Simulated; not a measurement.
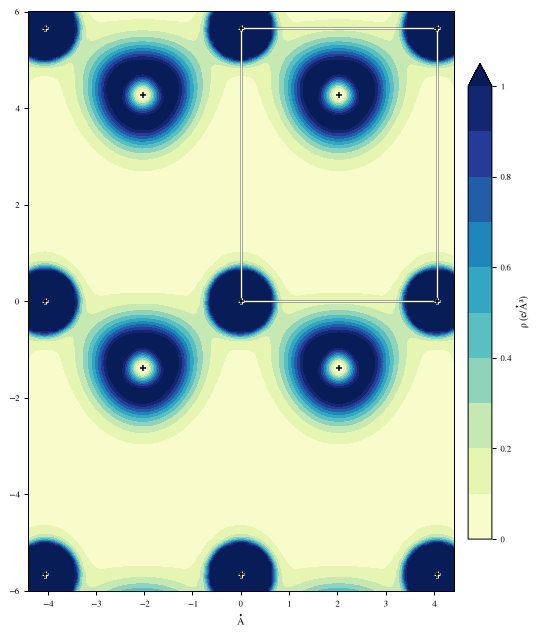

The valence charge density (pseudo) on a plane through atoms (crosses mark nuclei in the plane).

Level of theory: DFT, PBE, plane waves, PAW.

Candidates:
A. CdTe, a = 4.77 Å, b = 4.77 Å, c = 7.82 Å, α = 90.00°, β = 90.00°, γ = 120.00°. Space group P6₃mc; a structure from a database of computed crystals, not necessarily the ambient phase; started from the database structure prototype, which need not be the ambient phase; changed on purpose from its base cell (hydrostatic strain +2.9%).
B. MgS, a = 3.94 Å, b = 4.06 Å, c = 5.66 Å, α = 90.00°, β = 90.00°, γ = 90.00°. Space group Imm2; started from the zincblende prototype, which need not be the ambient phase; changed on purpose from its base cell (shear xy strain +3.0%).

Q: Which candidate gave the map?

A: Candidate B: MgS on the (100) plane of the conventional cell, which holds Mg and S. Mg–S (2.46 Å): ρ is about 0.37 e/Å³ halfway.

Timing: of two timed runs behind this (PBE single point; inputs of 2 to 4 atoms), the shorter needed 1.1 s of wall time and the longer 3.5 s, on 4 threads of AMD EPYC 7R43 (Zen 3) or Intel Xeon Platinum 8488C (Sapphire Rapids). The hosts were shared with other jobs. The program was a development build.
